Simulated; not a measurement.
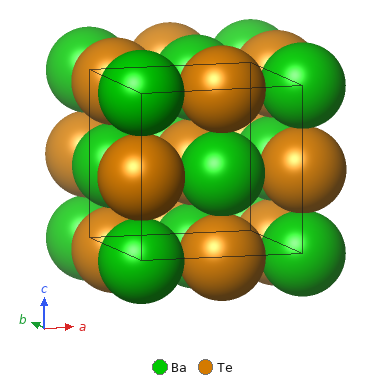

This space-filling model is shown slightly off an axis. The lines enclose the conventional unit cell; boundary atoms appear with their images.

BaTe, rock salt (NaCl type), space group Fm-3m (No. 225), a = 7.067 Å, b = 7.067 Å, c = 7.067 Å, α = 90.00°, β = 90.00°, γ = 90.00°. The model was built from a structure listed in the Materials Project. Earlier steps of the study may have refined or changed the cell and positions. The program was used for an electronic-structure calculation on it.

This one geometry was computed with an electronic-structure code (DFT, plane waves, PAW) at six levels of theory: PBE0, Hartree-Fock, r2SCAN0, PBE with spin-orbit coupling, HSE06 and dielectric-dependent PBE0 (fraction 1/eps_inf of PBE). It was relaxed beforehand with r2SCAN.

### Which level gives the highest pressure at this volume, and what does that say about its equilibrium volume?

Highest: Hartree-Fock (3.6 GPa), which points to the largest equilibrium volume. Lowest, with the smallest volume: PBE0 (-0.3 GPa), r2SCAN0 (-0.2 GPa), PBE with spin-orbit coupling (0.0 GPa), HSE06 (-0.2 GPa) and dielectric-dependent PBE0 (fraction 1/eps_inf of PBE) (-0.2 GPa). Levels within 0.5 GPa of each other can't be told apart.

### How does the band gap change with the level of theory?

PBE with spin-orbit coupling: a gap of 1.39 eV, indirect; HSE06: a gap of 2.35 eV, indirect; dielectric-dependent PBE0 (fraction 1/eps_inf of PBE): a gap of 2.56 eV, indirect; PBE0: a gap of 3.00 eV, indirect; r2SCAN0: a gap of 3.22 eV, indirect; Hartree-Fock: a gap of 7.53 eV, indirect.

### Collect the results in a table.

| level | cutoff (eV) | k-mesh of the run's cell | gap (eV) | pressure (GPa) |
| --- | --- | --- | --- | --- |
| PBE0 | 420 | 4×4×4 | 3.00 | -0.3 |
| Hartree-Fock | 420 | 4×4×4 | 7.53 | 3.6 |
| r2SCAN0 | 500 | 4×4×4 | 3.22 | -0.2 |
| PBE with spin-orbit coupling | 420 | 6×6×6 | 1.39 | 0.0 |
| HSE06 | 420 | 4×4×4 | 2.35 | -0.2 |
| dielectric-dependent PBE0 (fraction 1/eps_inf of PBE) | 420 | 4×4×4 | 2.56 | -0.2 |

Gaps are taken on the k-mesh, the band path or extra points of each run.

Timing: 6 timed runs behind this (inputs of 2 atoms) took 5.8 to 50 s of wall time each (median 34 s), on one NVIDIA H100 GPU, with 2 threads of AMD EPYC 7R13 (Zen 3). For example: r2SCAN0 single point, 28 s; PBE0 single point, 32 s; HSE06 single point, 35 s. The times give a sense of scale, and aren't a controlled comparison. The hosts were shared, so the times are rough. The program was a development build.
